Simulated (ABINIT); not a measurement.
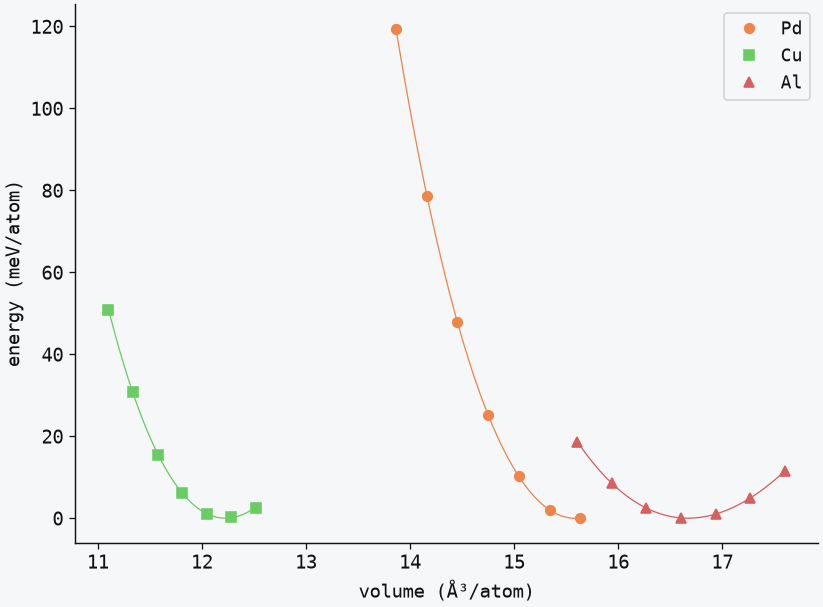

Caption: Energy against volume, with one curve for each element, for Al, Cu and Pd (all in space group Fm-3m (No. 225)).

Settings that differ: Pd: wave cutoff 626 eV, k mesh 12×12×12; Cu: wave cutoff 544 eV, k mesh 13×13×13; Al: wave cutoff 544 eV, k mesh 11×11×11.

The fitted equilibrium volumes, smallest first, are Cu 12.226, Pd 15.588, Al 16.670 Å³/atom. The fitted bulk moduli, smallest first, are Al 78.4, Cu 129.9, Pd 162.2 GPa.

Method: plane-wave DFT, no spin polarisation; energies at scaled volumes of the given cell, shape and fractions fixed, counted from the fit's minimum, third-order Birch-Murnaghan fit (ABINIT 10.8.3). Level: revPBE.

- occupations: Fermi–Dirac
- smearing width: 0.05 eV
- potentials: JTH PAW PBE v2.0

Caveats: the fit and the printed pressures may not fully agree, or the minimum may lie near the end of the range (Pd); pressures at fixed basis lie under the slope of the energies; the cutoff is too low for a sound stress, which is left out (Cu).

Timing: 3 timed runs behind this (revPBE equation of state) needed 21 s to 1.9 min of wall time each, on one thread of various Arm Neoverse and Intel Xeon processors. Launch command: `abinit run.abi > log 2>&1`. The hosts were shared, so the times are rough.
